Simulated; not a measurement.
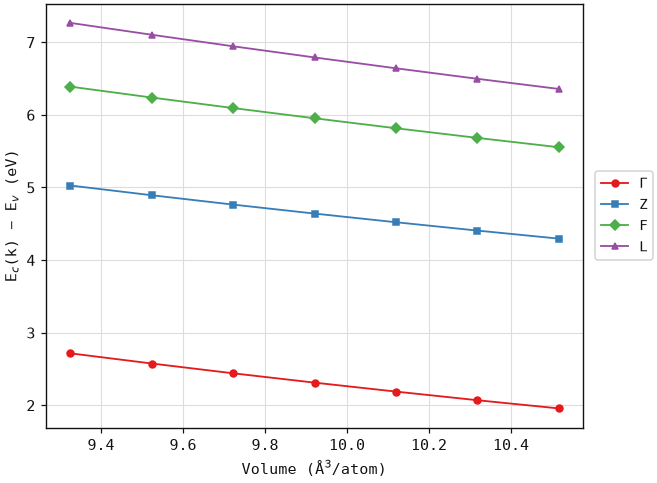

Lowest conduction level at each named k point, counted from the valence-band top at Z. In reduced coordinates of the cell that was run, Z is (0.5, 0.5, 0.5), F is (0.5, 0.5, 0) and L is (0.5, 0, 0).

System: MgZnO₂, space group R-3m (No. 166), 4 atoms in the primitive cell. The cell is scaled at fixed shape and fractional positions. At 9.92 Å³/atom, a = 3.044 Å, c = 14.839 Å (hexagonal axes). Method: PBEsol, built-in PAW, no spin polarisation, no spin-orbit coupling, 10×10×10 k mesh, 420 eV cutoff, Fermi-Dirac smearing of 0.05 eV.

**How does each level move from 9.33 Å³/atom to 10.52 Å³/atom?**

Γ falls by 0.75 eV, Z falls by 0.73 eV, F falls by 0.84 eV and L falls by 0.91 eV.

**Which of these conduction levels is lowest, and does that change?**

The lowest is the one at Γ, over the whole range, so among these points the gap stays indirect.

**What are the deformation potentials dE/d ln V?**

Straight lines against ln V have slopes of −6.3 eV at Γ, −6.1 eV at Z, −6.9 eV at F and −7.6 eV at L.

The values:
| volume | Γ (eV) | Z (eV) | F (eV) | L (eV) |
| --- | --- | --- | --- | --- |
| 9.33 Å³/atom | 2.71 | 5.03 | 6.39 | 7.27 |
| 9.52 Å³/atom | 2.57 | 4.89 | 6.24 | 7.10 |
| 9.72 Å³/atom | 2.44 | 4.76 | 6.09 | 6.94 |
| 9.92 Å³/atom | 2.31 | 4.64 | 5.95 | 6.79 |
| 10.12 Å³/atom | 2.19 | 4.52 | 5.82 | 6.64 |
| 10.32 Å³/atom | 2.07 | 4.41 | 5.68 | 6.50 |
| 10.52 Å³/atom | 1.96 | 4.30 | 5.55 | 6.36 |

The PAW data sets were made with another functional. LDA, GGA and most meta-GGA functionals understate gaps. The cell comes from a database of computed structures, and whether it is the stable form of this composition wasn't checked.

Timing: 7 timed runs behind this (PBEsol single point; inputs of 4 atoms) needed 3 to 4.7 s of wall time each (median 3.2 s), on one thread of Intel Xeon at 2.3 GHz. Launch command: `dft run input.yaml --threads 1 --pin off --max-ram 3584MiB --backend cpu --events-out ev --progress --plain --runs-dir out`. The hosts were shared, so the times are rough. The program was a development build.
